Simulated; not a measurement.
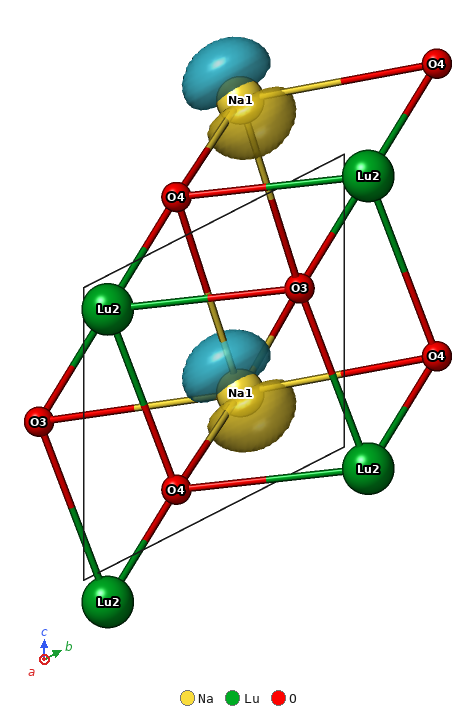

NaLuO2: one atom of the 4-atom cell (and its periodic copies) was moved a little. Density after less density before, yellow at +0.5 and cyan at −0.5 e/Å³, seen along the a axis; cell a = 5.77 Å, b = 5.77 Å, c = 5.77 Å, α = 33.15°, β = 33.15°, γ = 33.15°. The lobes lie largely inside the PAW sphere, where the density is a smoothed one.

Space group R-3m; the calculation finds a residual pressure of about 7 GPa at this fixed cell. The cell comes from a database of computed structures, not from a measurement. Not relaxed before the move (largest force component 0.5 eV/Å).

The calculation used DFT PBE, scalar-relativistic, plane waves, PAW.

**Find the displaced atom and its direction.**

Na1 moved towards the yellow lobe, down and to the right in the picture. In the run the shift was 0.05 Å along [1 1 −2] in the axes of the cell drawn.

**How much does the computed force on the atom change?**

The force on it changes by 0.08 eV/Å along the move, against it: a stiffness of about 1.7 eV/Å² for this sublattice shift.

Run times: 68 s (moved atom) and 35 s (base cell), on 1 thread of Intel(R) Xeon(R) Platinum 8488C (Sapphire Rapids), with other jobs on the host.
